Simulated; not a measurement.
Si9Ge7: several calculations on one system

## 1. Relaxation

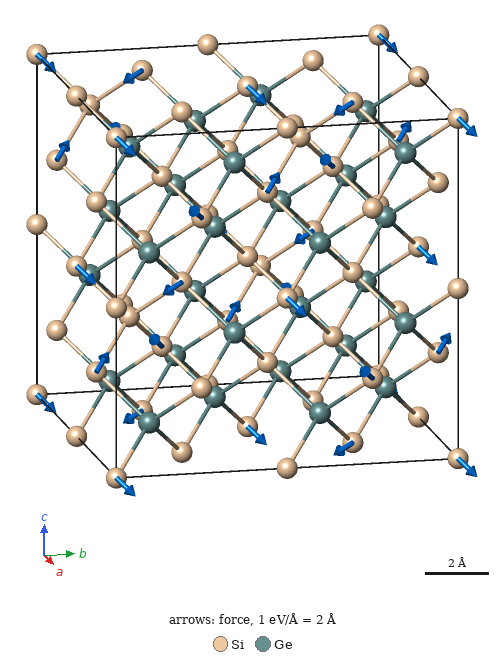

Starting geometry of a defect cell of composition Si₉Ge₇ (coarse preliminary run) with the computed forces as blue arrows. Style: ball-and-stick. Shown: the conventional cell (4 times the calculation's cell), slightly off an axis. Lengths and directions refer to the drawn axes.

Case: Si on a Ge site (c), charge +0, atoms relaxed at the host's cell.

All numbers below come from DFT PBE, scalar-relativistic, plane waves, PAW.

Input file:
```yaml
crystal:
  lattice:
    - [0.0, 5.5982401914, -5.5982401914]
    - [5.5982401914, 5.5982401914, 0.0]
    - [5.5982401914, 0.0, -5.5982401914]
  atoms:
    - { symbol: Si, position: [0.0, 0.0, 0.5] }
    - { symbol: Si, position: [0.0, 0.5, 0.5] }
    - { symbol: Si, position: [0.5, 0.0, 0.5] }
    - { symbol: Si, position: [0.5, 0.5, 0.5] }
    - { symbol: Si, position: [0.0, 0.0, 1.0] }
    - { symbol: Si, position: [0.0, 0.5, 1.0] }
    - { symbol: Si, position: [0.5, 0.0, 1.0] }
    - { symbol: Si, position: [0.5, 0.5, 1.0] }
    - { symbol: Si, position: [0.125, 0.125, 0.125] }
    - { symbol: Ge, position: [0.125, 0.625, 0.125] }
    - { symbol: Ge, position: [0.625, 0.125, 0.125] }
    - { symbol: Ge, position: [0.625, 0.625, 0.125] }
    - { symbol: Ge, position: [0.125, 0.125, 0.625] }
    - { symbol: Ge, position: [0.125, 0.625, 0.625] }
    - { symbol: Ge, position: [0.625, 0.125, 0.625] }
    - { symbol: Ge, position: [0.625, 0.625, 0.625] }
  host:
    lattice:
      - [0.0, 2.7991200957, 2.7991200957]
      - [2.7991200957, 0.0, 2.7991200957]
      - [2.7991200957, 2.7991200957, 0.0]
    atoms:
      - { symbol: Si, position: [0.0, 0.0, 0.0] }
      - { symbol: Ge, position: [0.75, 0.75, 0.75] }
basis:
  ecutwfc: 420
  xc_grid: 2
kpoints:
  mp_grid: { grid: [1, 1, 1], shift: [0.0, 0.0, 0.0] }
hamiltonian:
  xc: pbe
scf:
  occupations: { method: gaussian, width: 0.01 }
output:
  forces: true
  stress: false
  eigenvalues: true
  charged_corrections:
    defect_position: [0.125, 0.125, 0.125]
    epsilon: [[15.1563, 0.0, 0.0], [0.0, 15.1563, 0.0], [0.0, 0.0, 15.1563]]
relax:
  adjacent_minimum: "off"
  f_tol: 0.025
  max_steps: 45
```

Run as
```bash
dft run input.yaml --threads 4 --pin off --max-ram 8192MiB --backend cpu --events-out ev --progress --plain --runs-dir out
```

> What follows when this structure is relaxed?

It isn't relaxed: the largest force vector, on Si atoms, is 0.45 eV/Å. The atoms end up moving mostly along the starting forces (cosine between the two patterns 0.98). The largest moves, 0.037 Å, are those of Si1, Si5, Si6 and Si7. Si5 goes along [1 1 −1]. By element the largest moves are Si 0.037 Å, Ge 0.011 Å. The cell stays as it was. Some distances before and after: Si1–Si9 2.424 → 2.387 Å, Si1–Ge13 2.424 → 2.443 Å, Si2–Ge10 2.424 → 2.417 Å. The energy falls by 35.7 meV per cell of the calculation in 2 accepted moves (3 points after the start). Largest force component: 0.26 eV/Å at the start, 0.0003 eV/Å at the end. The line search rejected the trial step at point 2 of the run, counted from 0.

Limits of the set-up: the periodic images lie only 7.9 Å apart, so the values are limited by the cell's size.

## 2. Relaxation

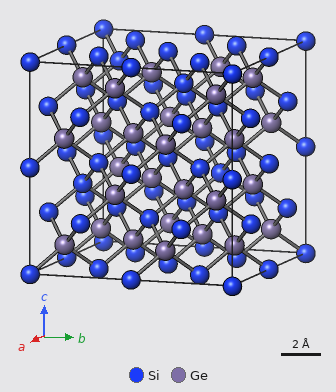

This is the input geometry for a relaxation of a defect cell of composition Si9Ge7 (cell charge −1) (coarse preliminary run). The picture is a ball-and-stick view of the conventional cell (4 times the calculation's cell), seen slightly off an axis. Lengths and directions refer to the drawn axes.

Case: Si on a Ge site (c), charge -1, atoms relaxed at the host's cell.

These are results of DFT PBE, scalar-relativistic, plane waves, PAW, not measurements.

Input file:
```yaml
crystal:
  lattice:
    - [0.0, 5.5982401914, -5.5982401914]
    - [5.5982401914, 5.5982401914, 0.0]
    - [5.5982401914, 0.0, -5.5982401914]
  atoms:
    - { symbol: Si, position: [0.0019255529, 0.0019255529, 0.4942233414], spin: 0.2 }
    - { symbol: Si, position: [9.87631e-05, 0.499967079, 0.499967079] }
    - { symbol: Si, position: [0.499967079, 9.87631e-05, 0.499967079] }
    - { symbol: Si, position: [0.499967079, 0.499967079, 0.499967079] }
    - { symbol: Si, position: [0.0019255529, 0.0019255529, 1.0019255529], spin: 0.2 }
    - { symbol: Si, position: [0.0019255529, 0.4942233414, 1.0019255529], spin: 0.2 }
    - { symbol: Si, position: [0.4942233414, 0.0019255529, 1.0019255529], spin: 0.2 }
    - { symbol: Si, position: [0.499967079, 0.499967079, 1.0000987631] }
    - { symbol: Si, position: [0.125, 0.125, 0.125], spin: 0.2 }
    - { symbol: Ge, position: [0.1260126881, 0.6239873119, 0.1260126881] }
    - { symbol: Ge, position: [0.6239873119, 0.1260126881, 0.1260126881] }
    - { symbol: Ge, position: [0.6239873119, 0.6239873119, 0.1260126881] }
    - { symbol: Ge, position: [0.1260126881, 0.1260126881, 0.6239873119] }
    - { symbol: Ge, position: [0.1260126881, 0.6239873119, 0.6239873119] }
    - { symbol: Ge, position: [0.6239873119, 0.1260126881, 0.6239873119] }
    - { symbol: Ge, position: [0.625, 0.625, 0.625] }
  host:
    lattice:
      - [0.0, 2.7991200957, 2.7991200957]
      - [2.7991200957, 0.0, 2.7991200957]
      - [2.7991200957, 2.7991200957, 0.0]
    atoms:
      - { symbol: Si, position: [0.0, 0.0, 0.0] }
      - { symbol: Ge, position: [0.75, 0.75, 0.75] }
total_charge: -1
basis:
  ecutwfc: 420
  xc_grid: 2
kpoints:
  mp_grid: { grid: [1, 1, 1], shift: [0.0, 0.0, 0.0] }
hamiltonian:
  xc: pbe
scf:
  occupations: { method: gaussian, width: 0.01 }
output:
  forces: true
  stress: false
  eigenvalues: true
  populations: true
  charged_corrections:
    defect_position: [0.125, 0.125, 0.125]
    epsilon: [[15.1563, 0.0, 0.0], [0.0, 15.1563, 0.0], [0.0, 0.0, 15.1563]]
magnetization:
  spin_polarized: true
relax:
  adjacent_minimum: "off"
  f_tol: 0.025
  max_steps: 45
```

Launched with:
```bash
dft run input.yaml --threads 4 --pin off --max-ram 8192MiB --backend cpu --events-out ev --progress --plain --runs-dir out
```

### Where does the relaxation end?

After 2 geometry steps the energy has fallen by 29.8 meV per cell of the calculation. The largest force component goes from 0.21 to 0.0076 eV/Å. The largest moves, 0.026 Å, are those of Si1, Si5, Si6 and Si7. Si1 goes along [−1 1 1]. Ge stays in place. The cell doesn't change. Near-neighbour distances that change, for instance: Si1–Si9 2.387 → 2.360 Å, Si2–Ge16 2.425 → 2.405 Å, Si1–Ge13 2.443 → 2.452 Å, Si2–Ge10 2.417 → 2.424 Å. The program noted that the starting moments weren't kept.

Limits of the set-up: the k-point mesh may be coarse for a cell with partly filled bands; the periodic images lie only 7.9 Å apart, so the values are limited by the cell's size; the cell is charged, on a uniform background, and energies carry no finite-size correction.

## 3. Defect

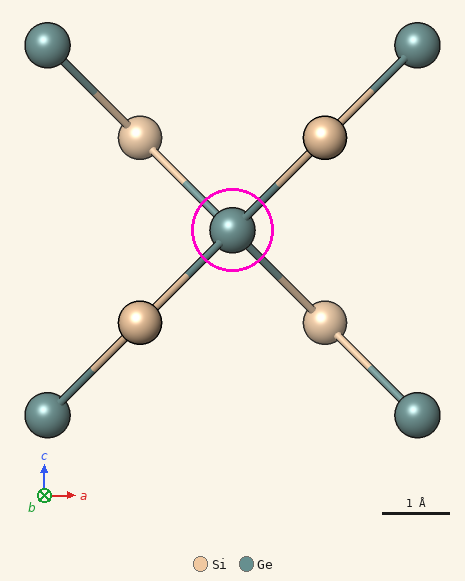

Perfect SiGe. Style: ball-and-stick. Shown: the atoms within 4.6 Å of one point, in a slice 5.0 Å thick across the line of sight, along the b axis.

Level of theory: DFT PBE, scalar-relativistic, plane waves, PAW. (plane-wave cutoff 420 eV; k-point mesh 1 × 1 × 1; occupations gaussian; smearing width 0.01 eV; collinear spin) The cell is small and the k-mesh coarse, so the numbers are rough. A uniform background neutralises the charged cell. The axes drawn are those of the host's conventional cell.

A germanium atom is replaced by silicon at the ringed place, in charge state +1. The supercell has 16 sites, and the atoms are relaxed at the host's cell.

**Predict the relaxed surroundings of the defect.**

In the host the Ge atom has 4 Si at 2.42 Å; the Si atom ends with 4 Si at 2.39 Å. Of the host's atoms, a silicon atom moves furthest from its site, by 0.04 Å.

The relaxed defect, seen from the same direction:

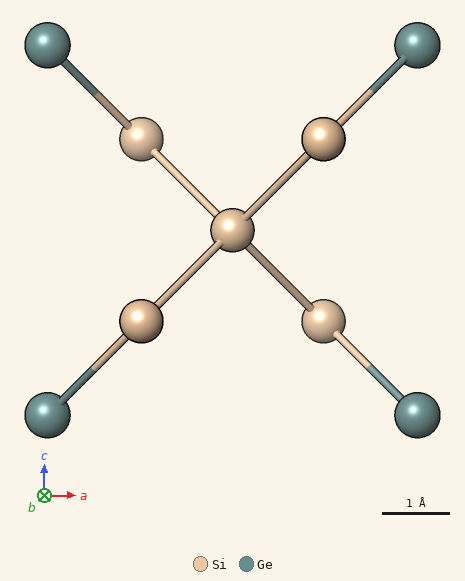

Wall times with 16 atoms in the input, where recorded: PBE single point, 0.91 s; PBE relaxation (3 runs), 3.3 to 4.7 s each. They ran on 4 threads of Arm Neoverse V1. Each time covers all that its run computed. The machines were shared, so the times are rough. The program was a development build.
